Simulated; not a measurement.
## Pt: geometry relaxation (part 1 of 2)

The run: geometry relaxation of Pt (slab, 16 atoms in the cell). Method and program: DFT PBE, scalar-relativistic, plane waves, PAW, no spin polarisation.

The structure derives from an entry of the Crystallography Open Database. The input holds or restrains some coordinates. Figures and captions count atoms from 1; the log counts them from 0 in places.

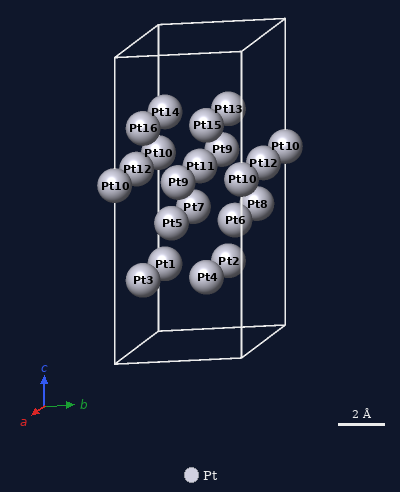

**Figure 1.** The starting structure (spheres-only view of the cell of the calculation, with the vacuum cut short, seen slightly off an axis; atoms are numbered from 1 in the order of the input). An atom can appear more than once, as a periodic image.

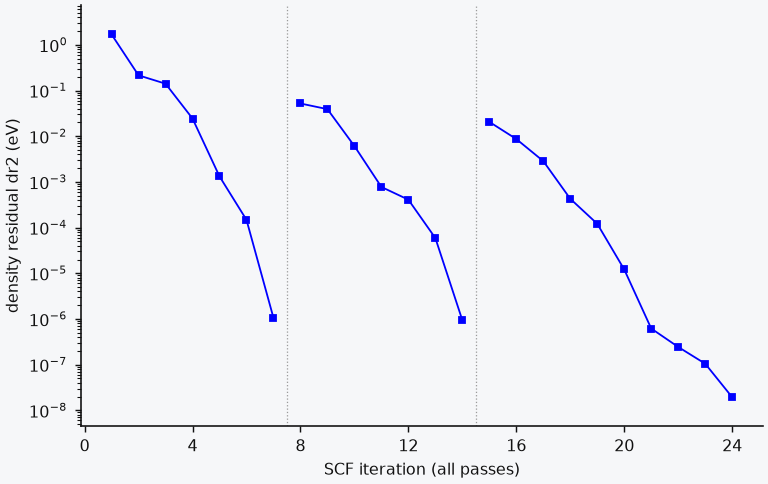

**Figure 2.** Convergence of the self-consistent field: density residual dr2 against the SCF iteration. The dotted lines part the SCF passes of the relaxation: geometry steps, rejected trials and re-solves on a re-selected basis. The passes take 7, 7 and 10 iterations.

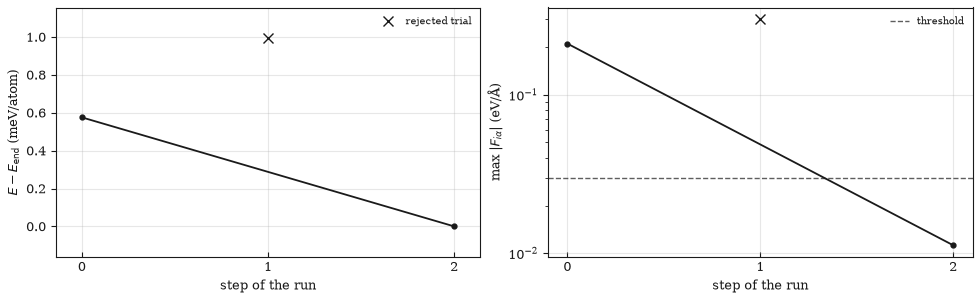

**Figure 3.** Progress of the restrained relaxation, step by step (the first geometry is step 0 here and step 1 in the log).

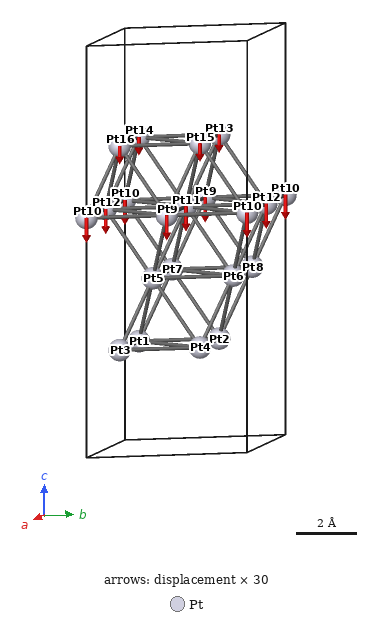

**Figure 4.** The starting structure with the displacements as red arrows, magnified 30 times (ball-and-stick view of the cell of the calculation, with the vacuum cut short, seen slightly off an axis). After 2 geometry steps the energy has fallen by 0.6 meV per atom. The largest force component left free by the constraints goes from 0.21 to 0.011 eV/Å. The line search rejected the trial step at point 1 (counted from 0) and went back. The largest moves, 0.028 Å, are those of Pt9, Pt10, Pt11 and Pt12. The lattice vectors keep their values. Among the contacts that change: Pt5–Pt11 2.807 → 2.784 Å. (Atoms are counted from 1 in the order of the input.)

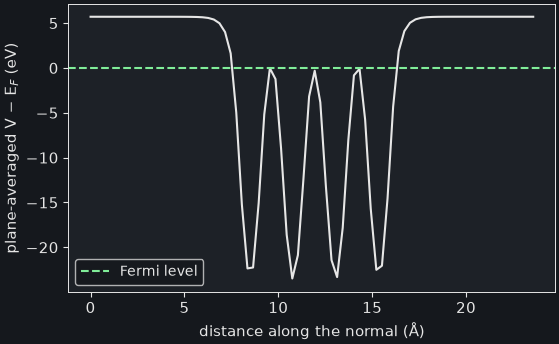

**Figure 5.** Plane average of the electrostatic potential energy of an electron across the cell, from the Fermi level. The vacuum level lies 5.72 eV above the Fermi level.

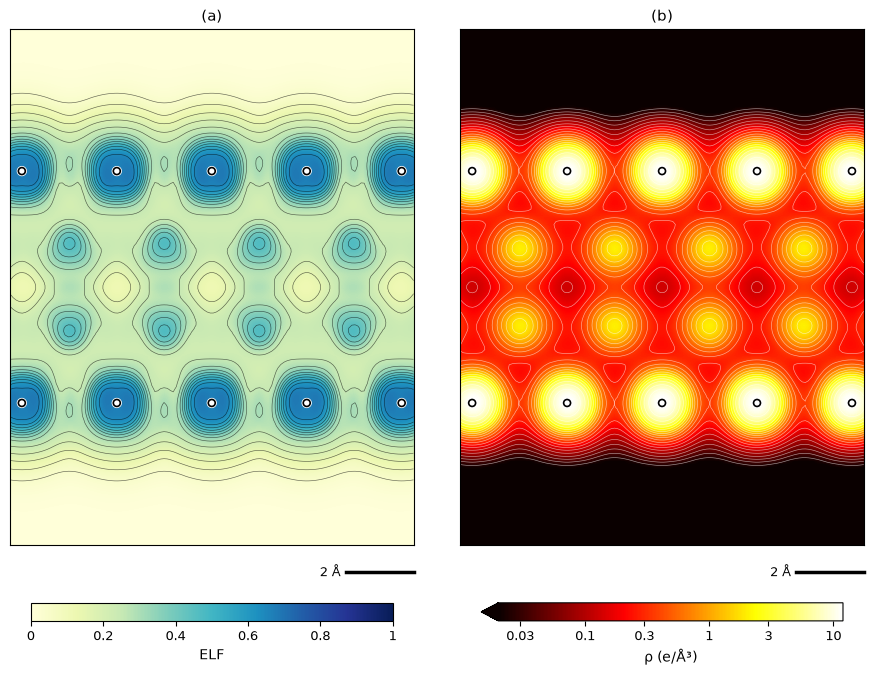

**Figure 6.** (a) electron localisation function; (b) valence electron density on the (010) plane of the calculation cell, a cut from vacuum to vacuum. Circles mark the nuclei in the plane (Pt). Atoms in the plane: Pt. Pt–Pt (2.81 Å): ρ is about 0.35 e/Å³ halfway; the ELF is about 0.30 at the midpoint (no shared electron pair). The density dies away to nearly zero in the vacuum. The strong features right at Pt lie inside the PAW spheres (semicore, d or f shells) and say nothing about bonding. In a PAW calculation such maps are meaningful between the atoms, not at the nuclei.

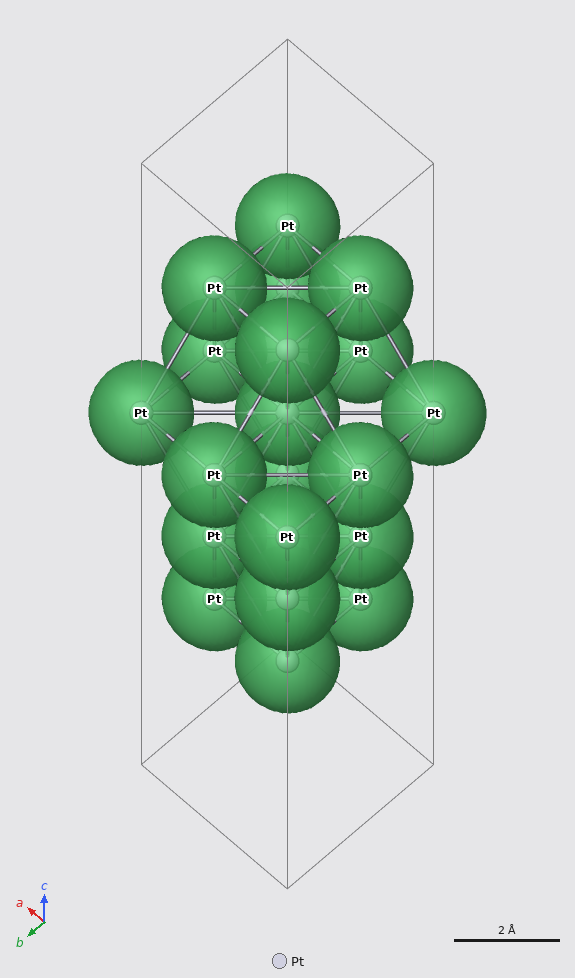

**Figure 7.** Isosurface of the valence electron density at 0.8 e/Å³ (green), seen at an oblique angle. Sticks mark near contacts. At this value the density breaks into separate islands; it holds about 75 % of the electrons treated as valence (semicore included). It is pinched off along the Pt–Pt (2.78 Å) contacts. On the grid the lowest density along these lines, outside the cores, is 0.37 e/Å³ (Pt–Pt, 2.78 Å).

The input that produced these results follows, with the program's output.

**Input**
```yaml
crystal:
  lattice:
    - [5.6145890043, 0.0, 0.0]
    - [-2.8072945021, 4.8623767095, 0.0]
    - [0.0, 0.0, 23.876439088]
  atoms:
    - { symbol: Pt, position: [0.3333333333, 0.1666666667, 0.3559994842] }
    - { symbol: Pt, position: [0.3333333333, 0.6666666667, 0.3559994842] }
    - { symbol: Pt, position: [0.8333333333, 0.1666666667, 0.3559994842] }
    - { symbol: Pt, position: [0.8333333333, 0.6666666667, 0.3559994842] }
    - { symbol: Pt, position: [0.6666666667, 0.3333333333, 0.4519998281] }
    - { symbol: Pt, position: [0.6666666667, 0.8333333333, 0.4519998281] }
    - { symbol: Pt, position: [0.1666666667, 0.3333333333, 0.4519998281] }
    - { symbol: Pt, position: [0.1666666667, 0.8333333333, 0.4519998281] }
    - { symbol: Pt, position: [0.0, 0.5, 0.5480001719] }
    - { symbol: Pt, position: [0.0, 0.0, 0.5480001719] }
    - { symbol: Pt, position: [0.5, 0.5, 0.5480001719] }
    - { symbol: Pt, position: [0.5, 0.0, 0.5480001719] }
    - { symbol: Pt, position: [0.3333333333, 0.6666666667, 0.6440005158] }
    - { symbol: Pt, position: [0.3333333333, 0.1666666667, 0.6440005158] }
    - { symbol: Pt, position: [0.8333333333, 0.6666666667, 0.6440005158] }
    - { symbol: Pt, position: [0.8333333333, 0.1666666667, 0.6440005158] }
basis:
  ecutwfc: 420
kpoints:
  mp_grid: { grid: [6, 6, 1] }
hamiltonian:
  xc: pbe
scf:
  occupations: { method: gaussian, width: 0.1 }
output:
  forces: true
  eigenvalues: true
  write_density: true
  write_potential: true
  elf: true
  volumetric_format: npy
relax:
  adjacent_minimum: "off"
  f_tol: 0.03
  max_steps: 70
  constraints: [{ sites: [0, 1, 2, 3, 4, 5, 6, 7] }]
efield:
  axis: 3
  dipole_correction: true
```

Run as:
```bash
dft run input.yaml --threads 4 --pin off --max-ram 10240MiB --backend cpu --events-out ev --progress --plain --runs-dir out
```

**Output**
```
Engine: dft, aarch64-unknown-linux-gnu
Pseudopotentials: kind: paw
Pseudopotential: Pt, paw, valence charge 18, recommended cutoff 420 eV (normal), Pt.paw
Functional definition: PBE
  parameter kappa = 0.804
  parameter beta = 0.06672455060314922
  exchange = pbe_x(kappa = kappa, mu = beta*pi^2/3)
  correlation = pbe_c(beta = beta)
Crystal: 16 atoms, lattice volume = 651.833 Å³
Basis set: ecut = 420 eV, 12763 PW (Γ), exchange–correlation on 80×80×320 points (8 copies of the dense FFT grid, shifted against one another)
Bands: 173, of which v1, the nominal top of the filled ones, is band 144 counted from 1 (143 counted from 0)
Symmetry: 24 space group operations
k-points: 7 of 36 (time reversal used)
Non-local potential: Pt, projectors of the file, l = 0: 3, l = 1: 2, l = 2: 2, l = 3: 1
PAW form: soft (Blöchl's): semilocal exchange-correlation on the pseudo side does not see the compensation charge
PAW one-centre angular grid: Pt, 590 points (default); XC on 64 Gauss nodes
Initial density: superposition of atomic densities (neutral atoms: chi_scale 0, normalization atom), corrected by the library's trained network
Initial wavefunctions: pseudopotential atomic-orbital guess
Functional: x = pbe(κ = 0.804, μ = 0.2195149727645171), c = pbe(β = 0.06672455060314922)
SCF iter   1: F=—  HF=-200363.411562 eV  |F-HF|=—  |Δ(HF+E_count)|=         —  Δρ=7.04e-3  dr2=1.69e0  ethr=1.77e-3  p=-0.000 e·Å  D=-4.68e-14 V/Å  ΔV_dip=0.00 eV  dr2_dipole=1.19e-6  V_vac-E_F(+/−)=5.26/5.26 eV  ⟨swp⟩=7.3  Hψ=5012  notcnv=0  defer=41
efield: sawtooth ramp at fractional position 0.9500 (placed from the atoms, in the widest stretch of the axis that holds none; the zero of the levels goes with the place), width 0.1000; the density the first Hamiltonian is built on has a dipole p = -0.000 e·Å; the dipole correction subtracts the counter field D = -4.68e-14 V/Å, which shifts the + side's vacuum level by +0.00 eV against the − side's; the planar-averaged density in the ramp window peaks in size at 1.1e-5 e/Å³
preconditioner: auto → LDOS  [metal: Δε(μ)=0.014 eV  Ē_g=7.051 eV  σ=0.100 eV  W_gap=0.08  n_scr=150 (ndim 8)  ℏωp=18.4 eV  f_vac=0.564  D(μ)=23.97/eV (n_scr^D=174)  β→1.0]
SCF iter   2: F=—  HF=-200363.402862 eV  |F-HF|=—  |Δ(HF+E_count)|=   8.70e-3  Δρ=4.24e-3  dr2=2.15e-1  ethr=5.87e-4  p=0.000 e·Å  D=3.18e-6 V/Å  ΔV_dip=-0.00 eV  dr2_dipole=8.99e-7  V_vac-E_F(+/−)=5.92/5.92 eV  ⟨swp⟩=2.0  Hψ=1505  notcnv=0  defer=113
SCF iter   3: F=—  HF=-200363.372464 eV  |F-HF|=—  |Δ(HF+E_count)|=   3.04e-2  Δρ=1.58e-3  dr2=1.41e-1  ethr=7.46e-5  p=-0.000 e·Å  D=-2.01e-6 V/Å  ΔV_dip=0.00 eV  dr2_dipole=1.47e-6  V_vac-E_F(+/−)=5.66/5.66 eV  ⟨swp⟩=2.6  Hψ=1769  notcnv=0  defer=113
SCF iter   4: F=—  HF=-200363.366217 eV  |F-HF|=—  |Δ(HF+E_count)|=   6.25e-3  Δρ=7.33e-4  dr2=2.44e-2  ethr=4.91e-5  p=-0.000 e·Å  D=-8.12e-6 V/Å  ΔV_dip=0.00 eV  dr2_dipole=1.64e-9  V_vac-E_F(+/−)=5.71/5.71 eV  ⟨swp⟩=2.0  Hψ=1529  notcnv=0  defer=104
SCF iter   5: F=—  HF=-200363.364950 eV  |F-HF|=—  |Δ(HF+E_count)|=   1.27e-3  Δρ=3.72e-4  dr2=1.32e-3  ethr=8.48e-6  p=0.000 e·Å  D=1.75e-5 V/Å  ΔV_dip=-0.00 eV  dr2_dipole=2.10e-8  V_vac-E_F(+/−)=5.73/5.73 eV  ⟨swp⟩=2.0  Hψ=1605  notcnv=0  defer=104
SCF iter   6: F=—  HF=-200363.365263 eV  |F-HF|=—  |Δ(HF+E_count)|=   3.12e-4  Δρ=9.47e-5  dr2=1.48e-4  ethr=4.58e-7  p=-0.000 e·Å  D=-7.79e-6 V/Å  ΔV_dip=0.00 eV  dr2_dipole=1.22e-9  V_vac-E_F(+/−)=5.72/5.72 eV  ⟨swp⟩=2.7  Hψ=1760  notcnv=0  defer=91
SCF iter   7: F=-200363.365294 eV  HF=-200363.365290 eV  |F-HF|=3.91e-6  |Δ(HF+E_count)|=   2.79e-5  Δρ=1.93e-5  dr2=1.06e-6  ethr=7.81e-9  p=0.000 e·Å  D=4.13e-6 V/Å  ΔV_dip=-0.00 eV  dr2_dipole=1.53e-8  V_vac-E_F(+/−)=5.72/5.72 eV  ⟨swp⟩=21.6  Hψ=12935  notcnv=0
SCF 1 converged in 7 iterations: F = -200363.365294 eV  dr2 = 1.06e-6
  greatest PAW one-centre occupation: 1.000 electrons in one spin orbital (limit 2), on the Pt atom at site 7 (counted from 0), in its partial waves of l = 0
relax step   1: F+E_penalty+E_count = -200363.36529434 eV  Δ(F+E_penalty+E_count) = +0.000e0 eV  max|allowed force component| = 2.104e-1 eV/Å  Δτ_max = 0.0000 Å  (7 SCF iters, dr2 threshold 2.25e-5 eV, accepted)
Initial density: handed on by an earlier stage of this run
Initial wavefunctions: those handed on with the density
iter 1 solved again at ethr=1.76e-5 eV; its pass at ethr=3.10e-3 eV (dr2=5.07e-2 eV) is discarded
SCF iter   1: F=—  HF=-200363.367530 eV  |F-HF|=—  |Δ(HF+E_count)|=         —  Δρ=3.94e-3  dr2=5.20e-2  ethr=1.76e-5  p=0.000 e·Å  D=3.86e-6 V/Å  ΔV_dip=-0.00 eV  dr2_dipole=2.87e-3  V_vac-E_F(+/−)=5.70/5.70 eV  ⟨swp⟩=2.0  Hψ=4145  notcnv=0  defer=123
efield: sawtooth ramp at fractional position 0.9500 (handed on by an earlier solve), width 0.1000; the density the first Hamiltonian is built on has a dipole p = 0.000 e·Å; the dipole correction subtracts the counter field D = 3.86e-6 V/Å, which shifts the + side's vacuum level by -0.00 eV against the − side's; the planar-averaged density in the ramp window peaks in size at 2.8e-6 e/Å³
preconditioner: auto → LDOS  [metal: Δε(μ)=0.056 eV  Ē_g=7.139 eV  σ=0.100 eV  W_gap=0.29  n_scr=150 (ndim 8)  ℏωp=18.4 eV  f_vac=0.565  D(μ)=26.28/eV (n_scr^D=230)  β→1.0]
SCF iter   2: F=—  HF=-200363.366685 eV  |F-HF|=—  |Δ(HF+E_count)|=   8.45e-4  Δρ=1.68e-3  dr2=3.91e-2  ethr=1.76e-5  p=-0.013 e·Å  D=-3.65e-3 V/Å  ΔV_dip=0.09 eV  dr2_dipole=9.54e-3  V_vac-E_F(+/−)=5.79/5.70 eV  ⟨swp⟩=2.0  Hψ=1926  notcnv=0  defer=123
SCF iter   3: F=—  HF=-200363.358728 eV  |F-HF|=—  |Δ(HF+E_count)|=   7.96e-3  Δρ=4.41e-4  dr2=6.09e-3  ethr=1.36e-5  p=0.002 e·Å  D=6.88e-4 V/Å  ΔV_dip=-0.02 eV  dr2_dipole=5.82e-4  V_vac-E_F(+/−)=5.69/5.70 eV  ⟨swp⟩=2.1  Hψ=1794  notcnv=0  defer=123
SCF iter   4: F=—  HF=-200363.358287 eV  |F-HF|=—  |Δ(HF+E_count)|=   4.40e-4  Δρ=1.80e-4  dr2=7.75e-4  ethr=2.11e-6  p=-0.001 e·Å  D=-1.94e-4 V/Å  ΔV_dip=0.00 eV  dr2_dipole=5.81e-5  V_vac-E_F(+/−)=5.71/5.70 eV  ⟨swp⟩=2.3  Hψ=1555  notcnv=0  defer=123
SCF iter   5: F=—  HF=-200363.358583 eV  |F-HF|=—  |Δ(HF+E_count)|=   2.96e-4  Δρ=8.59e-5  dr2=4.08e-4  ethr=2.69e-7  p=-0.001 e·Å  D=-1.80e-4 V/Å  ΔV_dip=0.00 eV  dr2_dipole=1.52e-5  V_vac-E_F(+/−)=5.71/5.70 eV  ⟨swp⟩=2.1  Hψ=1766  notcnv=0  defer=124
SCF iter   6: F=—  HF=-200363.358563 eV  |F-HF|=—  |Δ(HF+E_count)|=   2.00e-5  Δρ=3.82e-5  dr2=5.90e-5  ethr=1.42e-7  p=-0.001 e·Å  D=-3.50e-4 V/Å  ΔV_dip=0.01 eV  dr2_dipole=1.50e-6  V_vac-E_F(+/−)=5.71/5.70 eV  ⟨swp⟩=2.0  Hψ=1411  notcnv=0  defer=124
SCF iter   7: F=-200363.358564 eV  HF=-200363.358564 eV  |F-HF|=3.75e-7  |Δ(HF+E_count)|=   8.89e-7  Δρ=1.66e-5  dr2=9.39e-7  ethr=9.61e-10  p=-0.001 e·Å  D=-3.72e-4 V/Å  ΔV_dip=0.01 eV  dr2_dipole=2.43e-8  V_vac-E_F(+/−)=5.71/5.70 eV  ⟨swp⟩=20.3  Hψ=11948  notcnv=0
SCF 2 converged in 7 iterations: F = -200363.358564 eV  dr2 = 9.39e-7
relax step   2: F+E_penalty+E_count = -200363.35856427 eV  Δ(F+E_penalty+E_count) = +6.730e-3 eV  max|allowed force component| = 3.015e-1 eV/Å  Δτ_max = 0.0584 Å  (7 SCF iters, dr2 threshold 2.77e-6 eV, rejected (line search))
SCF iter   1: F=—  HF=-200363.376733 eV  |F-HF|=—  |Δ(HF+E_count)|=         —  Δρ=1.97e-3  dr2=2.06e-2  ethr=4.39e-5  p=-0.001 e·Å  D=-3.72e-4 V/Å  ΔV_dip=0.01 eV  dr2_dipole=4.80e-3  V_vac-E_F(+/−)=5.72/5.71 eV  ⟨swp⟩=2.7  Hψ=2197  notcnv=0  defer=128
efield: sawtooth ramp at fractional position 0.9500 (handed on by an earlier solve), width 0.1000; the density the first Hamiltonian is built on has a dipole p = -0.001 e·Å; the dipole correction subtracts the counter field D = -3.72e-4 V/Å, which shifts the + side's vacuum level by +0.01 eV against the − side's; the planar-averaged density in the ramp window peaks in size at 2.2e-6 e/Å³
preconditioner: auto → LDOS  [metal: Δε(μ)=0.012 eV  Ē_g=7.137 eV  σ=0.100 eV  W_gap=0.07  n_scr=150 (ndim 8)  ℏωp=18.4 eV  f_vac=0.565  D(μ)=26.15/eV (n_scr^D=218)  β→1.0]
SCF iter   2: F=—  HF=-200363.376001 eV  |F-HF|=—  |Δ(HF+E_count)|=   7.33e-4  Δρ=8.15e-4  dr2=8.67e-3  ethr=7.17e-6  p=0.005 e·Å  D=1.50e-3 V/Å  ΔV_dip=-0.04 eV  dr2_dipole=1.96e-3  V_vac-E_F(+/−)=5.68/5.72 eV  ⟨swp⟩=2.0  Hψ=2104  notcnv=0  defer=128
SCF iter   3: F=—  HF=-200363.374401 eV  |F-HF|=—  |Δ(HF+E_count)|=   1.60e-3  Δρ=2.79e-4  dr2=2.85e-3  ethr=3.01e-6  p=-0.003 e·Å  D=-8.40e-4 V/Å  ΔV_dip=0.02 eV  dr2_dipole=5.58e-4  V_vac-E_F(+/−)=5.73/5.71 eV  ⟨swp⟩=2.0  Hψ=1801  notcnv=0  defer=128
SCF iter   4: F=—  HF=-200363.374175 eV  |F-HF|=—  |Δ(HF+E_count)|=   2.26e-4  Δρ=1.10e-4  dr2=4.27e-4  ethr=9.91e-7  p=-0.001 e·Å  D=-3.04e-4 V/Å  ΔV_dip=0.01 eV  dr2_dipole=8.32e-5  V_vac-E_F(+/−)=5.72/5.71 eV  ⟨swp⟩=2.0  Hψ=1608  notcnv=0  defer=128
SCF iter   5: F=—  HF=-200363.374164 eV  |F-HF|=—  |Δ(HF+E_count)|=   1.07e-5  Δρ=4.61e-5  dr2=1.21e-4  ethr=1.48e-7  p=-0.001 e·Å  D=-2.12e-4 V/Å  ΔV_dip=0.01 eV  dr2_dipole=1.11e-5  V_vac-E_F(+/−)=5.72/5.71 eV  ⟨swp⟩=1.7  Hψ=1194  notcnv=0  defer=128
SCF iter   6: F=—  HF=-200363.374142 eV  |F-HF|=—  |Δ(HF+E_count)|=   2.23e-5  Δρ=2.09e-5  dr2=1.21e-5  ethr=4.20e-8  p=-0.000 e·Å  D=-1.19e-4 V/Å  ΔV_dip=0.00 eV  dr2_dipole=3.71e-9  V_vac-E_F(+/−)=5.71/5.71 eV  ⟨swp⟩=2.1  Hψ=1430  notcnv=0  defer=128
SCF iter   7: F=—  HF=-200363.374503 eV  |F-HF|=—  |Δ(HF+E_count)|=   3.61e-4  Δρ=8.21e-6  dr2=6.18e-7  ethr=4.21e-9  p=-0.000 e·Å  D=-1.33e-4 V/Å  ΔV_dip=0.00 eV  dr2_dipole=3.33e-11  V_vac-E_F(+/−)=5.72/5.71 eV  ⟨swp⟩=2.0  Hψ=1562  notcnv=0  defer=128
SCF iter   8: F=—  HF=-200363.374503 eV  |F-HF|=—  |Δ(HF+E_count)|=   7.15e-8  Δρ=2.73e-6  dr2=2.44e-7  ethr=2.15e-10  p=-0.000 e·Å  D=-1.25e-4 V/Å  ΔV_dip=0.00 eV  dr2_dipole=6.22e-8  V_vac-E_F(+/−)=5.71/5.71 eV  ⟨swp⟩=2.9  Hψ=1957  notcnv=0  defer=128
SCF iter   9: F=—  HF=-200363.374503 eV  |F-HF|=—  |Δ(HF+E_count)|=   6.07e-8  Δρ=1.31e-6  dr2=1.05e-7  ethr=3.47e-11  p=-0.000 e·Å  D=-1.22e-4 V/Å  ΔV_dip=0.00 eV  dr2_dipole=3.60e-8  V_vac-E_F(+/−)=5.71/5.71 eV  ⟨swp⟩=18.6  Hψ=9855  notcnv=0
SCF iter  10: F=-200363.374503 eV  HF=-200363.374503 eV  |F-HF|=7.42e-9  |Δ(HF+E_count)|=   1.77e-8  Δρ=8.06e-7  dr2=1.94e-8  ethr=3.47e-11  p=-0.000 e·Å  D=-1.24e-4 V/Å  ΔV_dip=0.00 eV  dr2_dipole=4.19e-9  V_vac-E_F(+/−)=5.71/5.71 eV  ⟨swp⟩=11.7  Hψ=8240  notcnv=0
SCF 3 converged in 10 iterations: F = -200363.374503 eV  dr2 = 1.94e-8
```

A run of the PBE relaxation behind this (16 atoms in its input) took 67 s on 4 threads of Arm Neoverse V2, with a peak memory of 2.4 GiB. The host was shared, so the time is rough. The program was a development build.
